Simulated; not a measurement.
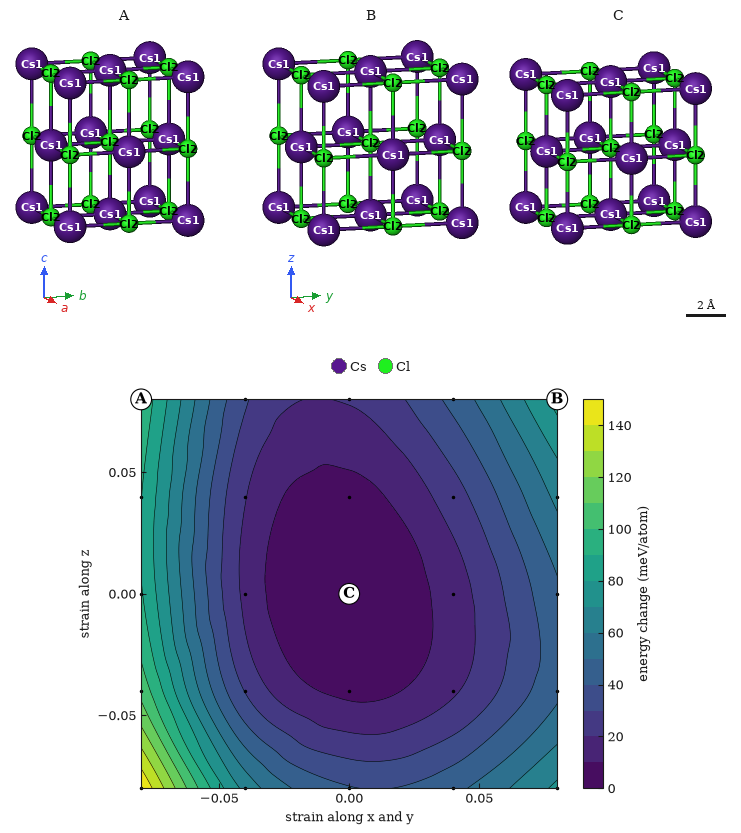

A scan of solid CsCl (Fm-3m): the cell is strained equally along x and y and separately along z, with the atoms kept at their fractional coordinates. x, y and z are the Cartesian axes of the input. The map is interpolated between the computed points (dots). The lettered frames are marked on it. Style: ball-and-stick. Shown: the conventional cell (4 times the calculation's cell), slightly off an axis. Lengths and directions refer to the drawn axes.

The calculation used an electronic-structure code, DFT r2SCAN, scalar-relativistic, plane waves, PAW. (plane-wave cutoff 500 eV; k-point mesh 6 × 6 × 6; occupations gaussian; smearing width 0.05 eV; no spin polarisation). Energies (free energies at the smearing named) are counted from the cell as listed in its source, which wasn't relaxed.

### What does the map show?

In pairs of (strain along x and y; strain along z): the lowest computed point lies at (0.000, 0.000) (0.0 meV/atom), the highest at (−0.080, −0.080) (149.1 meV/atom). The valley is tilted: raising the in-plane strain is made harder by raising the strain along z (cross term 0.17 of the geometric mean of the two curvatures). Over the ranges scanned the energy rises more along the first axis, the in-plane strain. The pressure runs from −1.8 GPa at (0.080, 0.080) to 6.6 GPa at (−0.080, −0.080). The frames lie at A (−0.080, 0.080): 97.9 meV/atom, B (0.080, 0.080): 83.6 meV/atom, C (0.000, 0.000): 0.0 meV/atom.

The computed points:

Rows: strain along x and y; columns: strain along z; values in meV/atom.

|  | −0.080 | −0.040 | 0.000 | 0.040 | 0.080 |
| --- | --- | --- | --- | --- | --- |
| −0.080 | 149.1 | 107.0 | 91.1 | 90.3 | 97.9 |
| −0.040 | 67.1 | 29.5 | 17.7 | 20.6 | 31.4 |
| 0.000 | 40.8 | 7.7 | 0.0 | 6.6 | 20.9 |
| 0.040 | 47.3 | 18.7 | 15.1 | 25.5 | 43.2 |
| 0.080 | 72.2 | 47.9 | 48.3 | 62.5 | 83.6 |

Run times: 23 of the runs behind this (r2SCAN single point; inputs of 2 atoms) took 3.3 to 7.5 s of wall time each (median 6.2 s), on one thread of Arm Neoverse V1. Launch command: `dft run input.yaml --threads 1 --pin off --max-ram 2560MiB --backend cpu --events-out ev --progress --plain --runs-dir out`. The hosts were shared, so the times are rough. The program was a development build.
